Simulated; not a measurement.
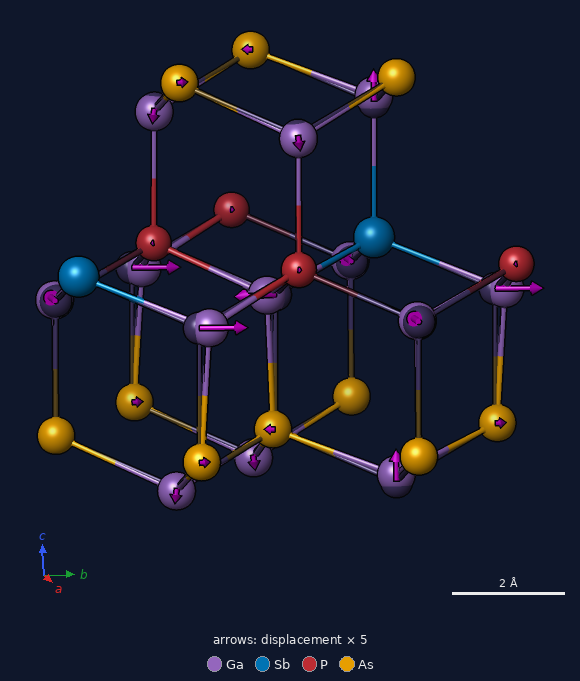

A relaxation of solid Ga6SbAs3P2 (set up in Cm). The starting structure is drawn faded, the final one solid; purple arrows show the displacements, magnified 5 times.

The picture is a ball-and-stick view of the atoms within 5.0 Å of the atom that moves most (axes of the conventional cell (2 times the calculation's cell)), seen slightly off an axis. Lengths and directions refer to the drawn axes.

Case: 1 of 3 P sites taken by Sb, cell and atoms relaxed.

Theory: DFT PBEsol, scalar-relativistic, plane waves, PAW. Set-up: plane-wave cutoff 420 eV; k-point mesh 6 × 6 × 6; occupations gaussian; smearing width 0.1 eV; no spin polarisation; cell and atoms relaxed; force threshold 0.015 eV/Å; at most 60 steps.

**Atoms of which element are displaced furthest, and by how much?**

Gallium: up to 0.19 Å, against 0.04 Å for arsenic.

**Describe the change and its energy.**

The largest moves relative to the cell, 0.19 Å, are those of Ga atoms. Largest moves by element: Ga 0.19 Å, As 0.04 Å, P 0.02 Å, Sb 0.01 Å. Cell: a 6.934 → 6.924 Å (−0.2 %), b 12.011 → 11.999 Å (−0.1 %), c 6.939 → 6.923 Å (−0.2 %). Volume −0.4 %. Near-neighbour distances that change, for instance: Ga–Sb 2.452 → 2.616 Å, Ga–Sb 2.451 → 2.579 Å, Ga–P 2.452 → 2.363 Å, Ga–P 2.451 → 2.387 Å. Bond angles that change, for instance: P–Ga–P 109.4° → 115.8°, Sb–Ga–As 109.5° → 104.2°, Sb–Ga–As 109.5° → 104.7°. The space group stays Cm (No. 8). After 3 accepted moves (4 points after the start) the energy has fallen by 50.6 meV per atom. Largest force component: 2 eV/Å at the start, 0.0093 eV/Å at the end. The pressure goes from 0.60 to 0.04 GPa. The SCF was repeated once at an unchanged geometry on a basis and grid sized afresh for the cell, which shifted the energy by less than 0.05 meV per atom at most. Cost: 8.4 min on 2 threads of Arm Neoverse V2, with other jobs on the host, peak memory 1.5 GiB.
